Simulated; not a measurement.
Consider Ti$_{2}$P.

Space group P-62m. The cell comes from a database of computed structures, not from a measurement.

```
Ti P
1.0
     6.60497    0.00000    0.00000
    -3.30248    5.72007    0.00000
     0.00000    0.00000    3.50638
Ti P
6 3
Direct
  0.00000 0.25397 0.50000
  0.25397 0.00000 0.50000
  0.74603 0.74603 0.50000
  0.59164 0.00000 0.00000
  0.40836 0.40836 0.00000
  0.00000 0.59164 0.00000
  0.00000 0.00000 0.00000
  0.66667 0.33333 0.50000
  0.33333 0.66667 0.50000
```

Theory: DFT PBE, scalar-relativistic, plane waves, PAW.

> Which states lie at the band edges, or at the Fermi level if it is a metal?

The calculation finds no gap at the Fermi level. The states at the Fermi level: Ti 3d (95 %) by Löwdin projection on a minimal orbital set; in space Ti about 80 % and P about 20 %.

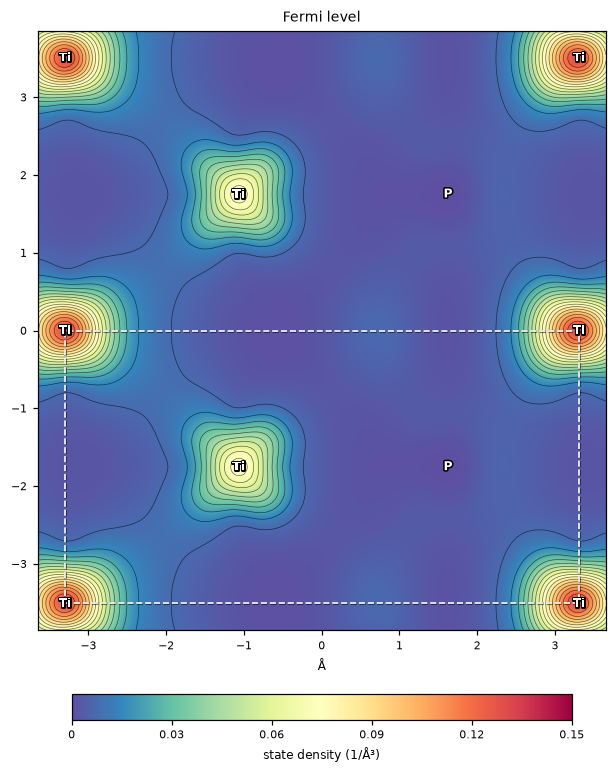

Computed densities of these states (window −0.25 to +0.25 eV about the Fermi level) on the (010) plane of the conventional cell.

In a PAW calculation such maps are meaningful between the atoms, not at the nuclei.

Run times: of two timed runs behind this (inputs of 9 atoms), the shorter took 17 s of wall time and the longer 55 s, on 2 threads of Arm Neoverse V1. The hosts were shared, so the times are rough. The program was a development build.
